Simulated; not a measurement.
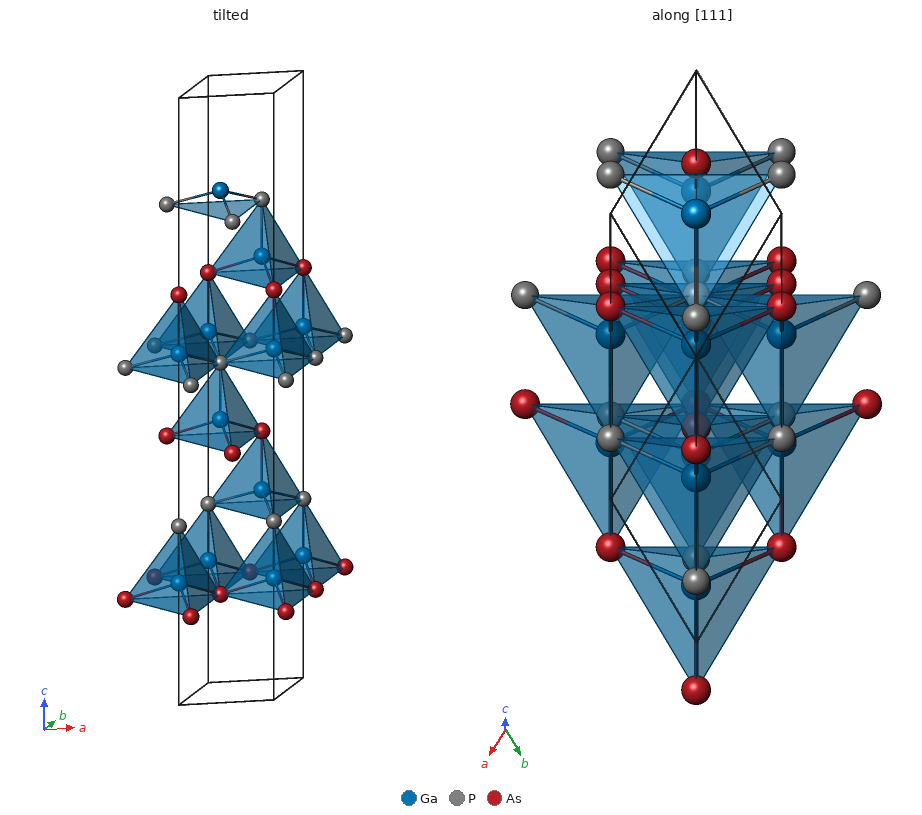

A polyhedral rendering, viewed slightly off an axis and along [111]. Thin lines show the simulation cell, with boundary atoms drawn in all their periodic places. Some atoms of the next cells are drawn as well.

In words:

This is Ga₂AsP. The cell has 12 atoms, namely 6 Ga, 3 As, 3 P. P is linked to four Ga in a tetrahedral arrangement. As takes three kinds of site: one a cell with four Ga in a tetrahedral arrangement; one a cell with three Ga in a trigonal pyramidal arrangement; one a cell with four Ga in a tetrahedral arrangement. Neighbours within bonding distance: Ga 3 to 4 (mean 3.8). The contacts within bonding distance build Ga2AsP layers parallel to (001).

It goes back to a structure listed in the Materials Project. The crystal was then opened or pressed together across a cut. The program was used for an electronic-structure calculation on it.

At this level of theory the run's own cell isn't at rest (forces up to 0.6 eV/Å), so its distances can differ from those at equilibrium, the more so the softer the solid.

Time and hardware: the r2SCAN single point behind this (12 atoms in its input) took 63 s of wall time on 2 threads of Intel Xeon Platinum 8488C (Sapphire Rapids), with a peak memory of 1.5 GiB. The host was shared, so the time is rough. The program was a development build.
